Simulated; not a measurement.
## LaSi: an electron-density study

Space group Pnma; not relaxed (largest force 0.5 eV/Å).

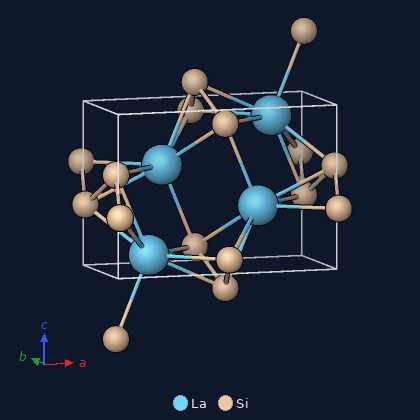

The conventional cell.

```
La Si
1.0
     8.38000    0.00000    0.00000
     0.00000    3.99000    0.00000
     0.00000    0.00000    6.02000
La Si
4 4
Direct
  0.18010 0.25000 0.11360
  0.31990 0.75000 0.61360
  0.68010 0.25000 0.38640
  0.81990 0.75000 0.88640
  0.03030 0.25000 0.60870
  0.46970 0.75000 0.10870
  0.53030 0.25000 0.89130
  0.96970 0.75000 0.39130
```

Theory: DFT PBE, scalar-relativistic, plane waves, PAW.

Core electrons are frozen (PAW), so the maps are meaningful between the atoms, not at the nuclei.

### 1. Bonding charge

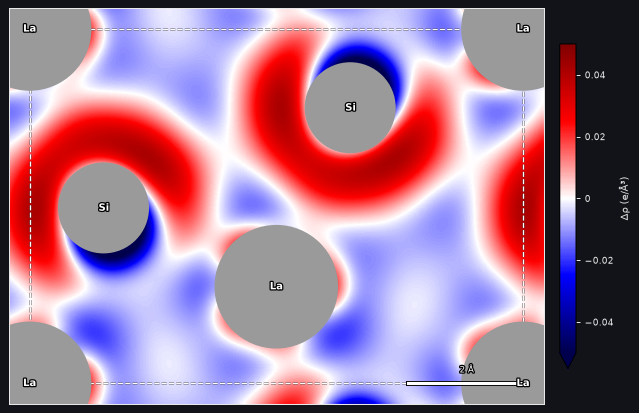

Bonding charge density, ρ(crystal) − Σ ρ(neutral atoms): a map on the (010) plane of the conventional cell, with grey discs over the atomic cores. Cores are masked to 1.0 Å (La) and 0.8 Å (Si).

What does the deformation density say about the bonding?

Answer. Si–Si (2.44 Å): Δρ is +0.08 e/Å³ at the midpoint (this contact isn't in the plane drawn).
- La–Si (3.14 Å): Δρ is +0.012 e/Å³ at the midpoint, so little or no bond charge builds up halfway.
- Over the whole cell, outside the masked cores, the largest gain, 0.08 e/Å³, lies 1.2 Å from a silicon nucleus, and the largest loss lies at the edge of the masked core of Si.
- In all about 0.17 e an atom is rearranged against the free atoms.
- Bader charges: La +1.10 and Si −1.10 e. Among metals such charges hang on how the charge between the atoms is shared out.

### 2. States by energy

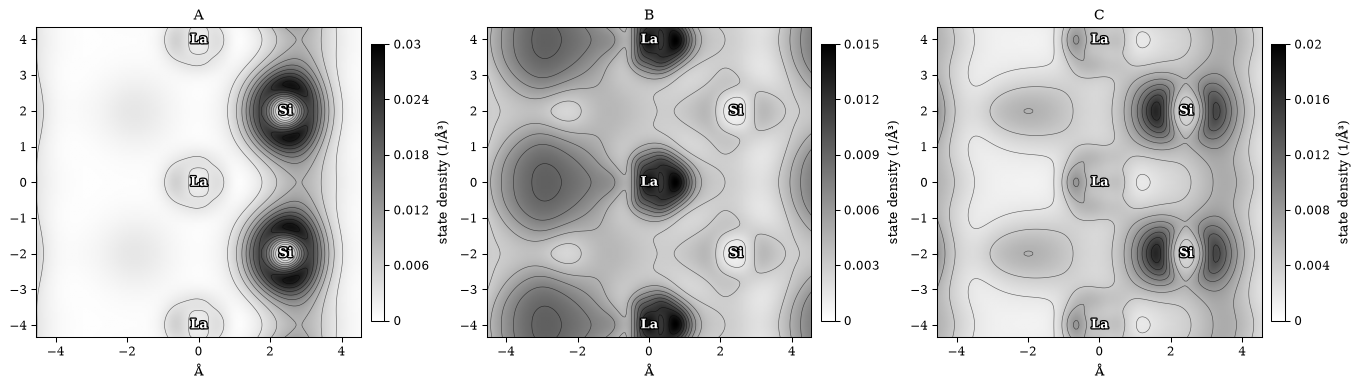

LaSi: densities of the states in three energy windows, on the (001) plane of the conventional cell.

Match the panels to the energy ranges (zero at the Fermi level): −10.0 to −4.7 eV, −2.5 to −1.2 eV and −0.25 to +0.25 eV.

Answer. Panel A: −10.0 to −4.7 eV, a separate group of bands, mainly Si 3s (55 %), Si 3p (20 %) and La 5d (15 %).
Panel B: −0.25 to +0.25 eV, the states at the Fermi level, mainly La 5d (70 %) and Si 3p (15 %).
Panel C: −2.5 to −1.2 eV, the middle third of the occupied valence band, mainly Si 3p (55 %) and La 5d (35 %).
The characters are Löwdin shares on a minimal set of atomic orbitals. At the bottom of an sp band the diffuse p orbitals of such a set take a share of s-like charge between the atoms, so the p share there is overstated.

### 3. Change of volume

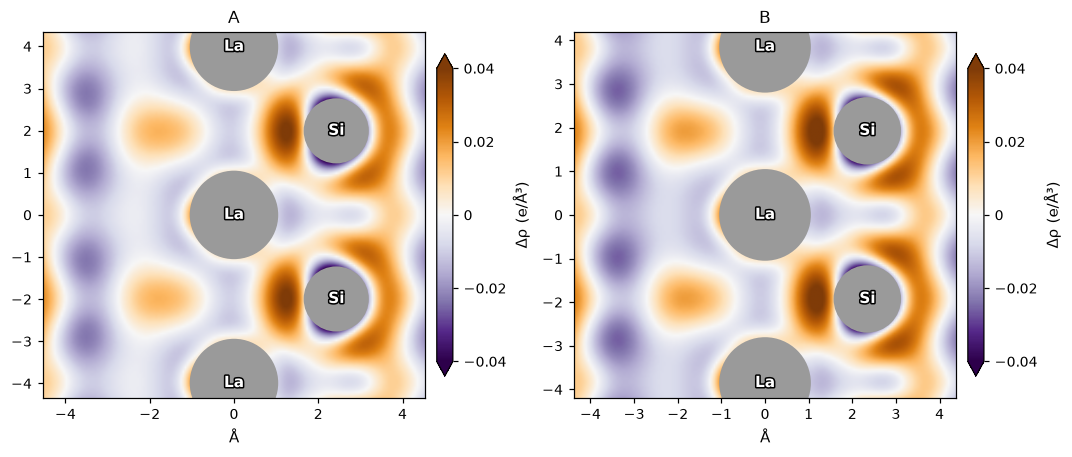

LaSi: deformation density on the (001) plane of the conventional cell at two volumes, with the same fractional coordinates and one colour scale. Grey discs cover the cores. Panel B has 90 % of the volume of panel A.

What changes between the database cell and the scaled one?

Answer. From A to B, La–Si goes from 3.14 to 3.03 Å, and Δρ at its midpoint from +0.012 to +0.014 e/Å³.
- The pressure is 2 GPa in A and 11 GPa in B.
- The rearranged charge is 0.17 e an atom in A and 0.17 e in B.
- The scaled cell isn't relaxed: forces reach 0.7 eV/Å.

### 4. Taking out a sublattice

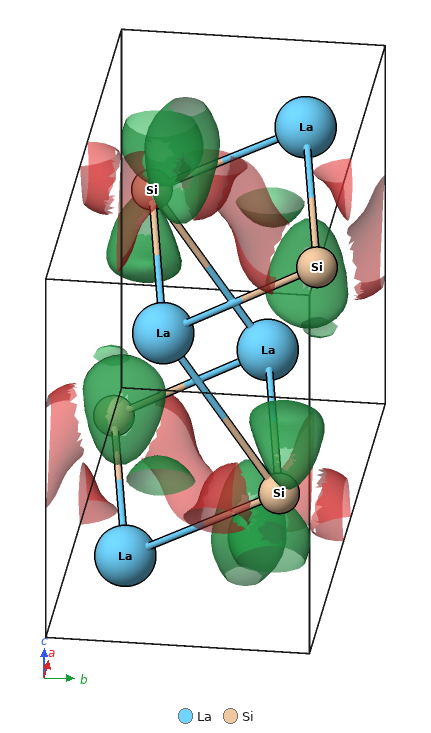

Density of the crystal less the densities of its La sublattice and of the rest (Si), each computed alone with the atoms in place (the rest with spin, the La sublattice without): green surfaces at +0.04 and red ones at −0.04 e/Å³, in the conventional cell seen at an oblique angle (the regions close to the nuclei are left out). Cores are masked to 1.0 Å (La) and 0.8 Å (Si).

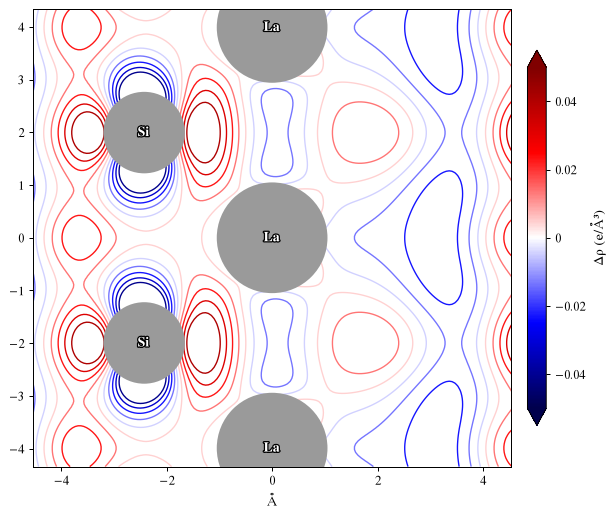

The same field as a map on the (001) plane of the conventional cell, with grey discs over the atomic cores.

What does the difference density show?

Answer. Over the whole cell, outside the masked cores, the largest gain, 0.06 e/Å³, lies 1.1 Å from a silicon nucleus, and the largest loss lies at the edge of the masked core of Si.
About 0.4 e is rearranged for each La atom.
By Bader's partition La carries +1.10 e, so it gives electrons to the rest. Among metals such charges hang on how the charge between the atoms is shared out.

What is E(crystal) − E(La sublattice) − E(rest) for each La atom?

Answer. E(crystal) − E(La sublattice) − E(rest) is −3.6 eV for each La atom (negative: bound). The references are the frozen sublattices, not the elements, so this isn't a formation energy. A moment in a sublattice run without spin would make it less negative.

### 5. Putting it together

The two pressures give a mean stiffness −ΔP/Δln V of about 92 GPa over this range, with the atoms held at their fractional positions.

Run times: 84 s (base cell), 43 s (state densities), 90 s (scaled cell), 73 s (the rest) and 44 s (sublattice La), on 2 threads of Arm Neoverse N1 (shared host).
